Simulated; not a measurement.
## Electronic structure of BN in real space

```yaml
crystal:
  lattice:
    - [3.60963, 0.00000, 0.00000]
    - [0.00000, 0.00000, -3.60963]
    - [0.00000, 3.60963, 0.00000]
  atoms:
    - { symbol: B, position: [0.50000, 0.50000, 0.00000] }
    - { symbol: B, position: [0.00000, 0.50000, 0.50000] }
    - { symbol: B, position: [0.00000, 0.00000, 0.00000] }
    - { symbol: B, position: [0.50000, 0.00000, 0.50000] }
    - { symbol: N, position: [0.75000, 0.75000, 0.25000] }
    - { symbol: N, position: [0.25000, 0.75000, 0.75000] }
    - { symbol: N, position: [0.25000, 0.25000, 0.25000] }
    - { symbol: N, position: [0.75000, 0.25000, 0.75000] }
```

Space group F-43m; a cell that goes back to a database of computed crystals (as listed there, or changed since), not necessarily the ambient phase.

Computed with DFT r2SCAN, scalar-relativistic, plane waves, PAW.

In a PAW calculation such maps are meaningful between the atoms, not at the nuclei.

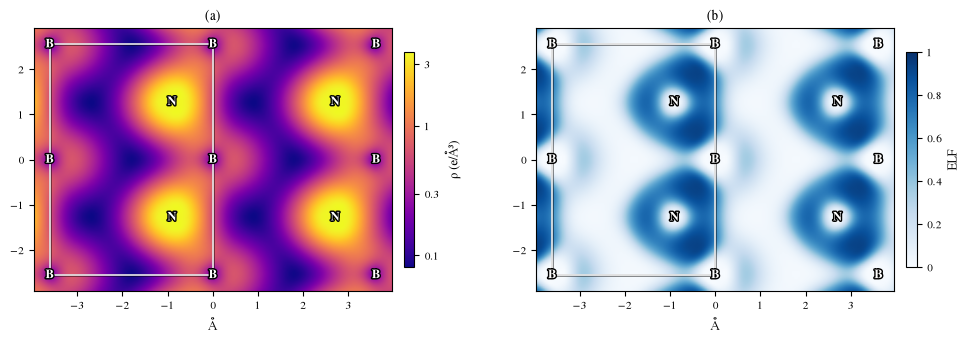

Figure 1. (a) valence electron density; (b) electron localisation function on the (101) plane of the conventional cell.

Interpret the plot.

- The section cuts through B and N sites.
- B–N (1.56 Å): ρ at the midpoint is about 1.5 e/Å³; the ELF peaks at about 0.95 between the atoms, as expected for a polar covalent bond.
- Between the atoms the lowest density in this plane is 0.08 e/Å³.

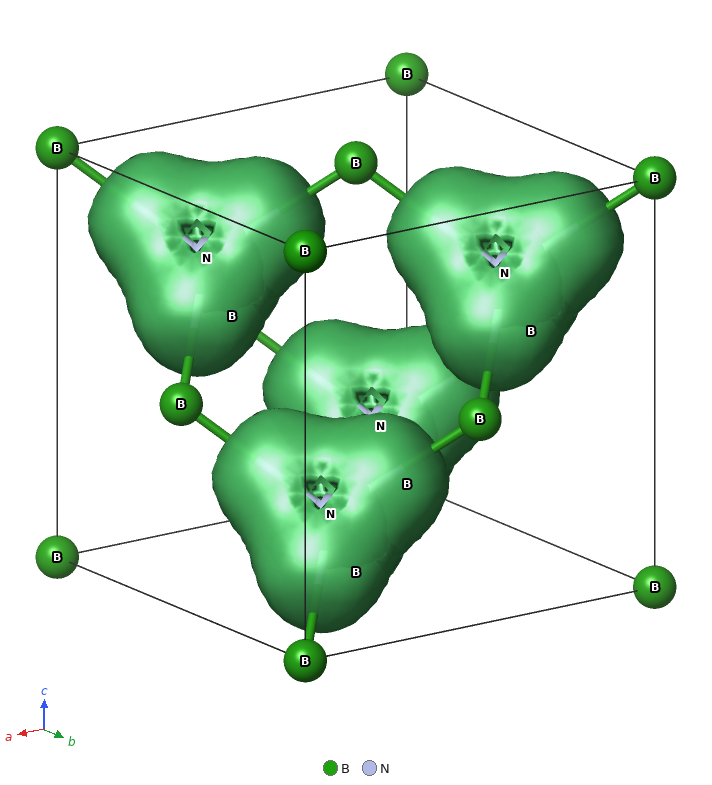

Figure 2. Isosurface of the electron localisation function at 0.7 (green), seen at an oblique angle. Only the valence region is drawn (cores and ρ < 0.01 e/Å³ removed). Sticks mark near contacts.

What do the ELF domains correspond to?

At this value the surface marks out four regions on N in which the atom's valence shell and bonds are merged, counted in one cell of 8 atoms. Any copies at cell faces, edges or corners count once.

How much charge does the calculation move between the atoms?

Electrons move from B towards N. Bader charges: B +2.26 and N −2.26 e.

Metal or insulator at this level of theory?

It is gapped, with a Kohn–Sham gap of 5.0 eV on the k-point mesh (the band edges may lie off the mesh, which would make the gap smaller).

A run of the r2SCAN single point behind this (2 atoms in its input) needed 23 s of wall time on one thread of AMD EPYC 7R43 (Zen 3), with a peak memory of 0.36 GiB. Command: `dft run input.yaml --threads 1 --pin off --max-ram 2560MiB --backend cpu --events-out ev --progress --plain --runs-dir out`. The host was shared, so the time is rough. The program was a development build.
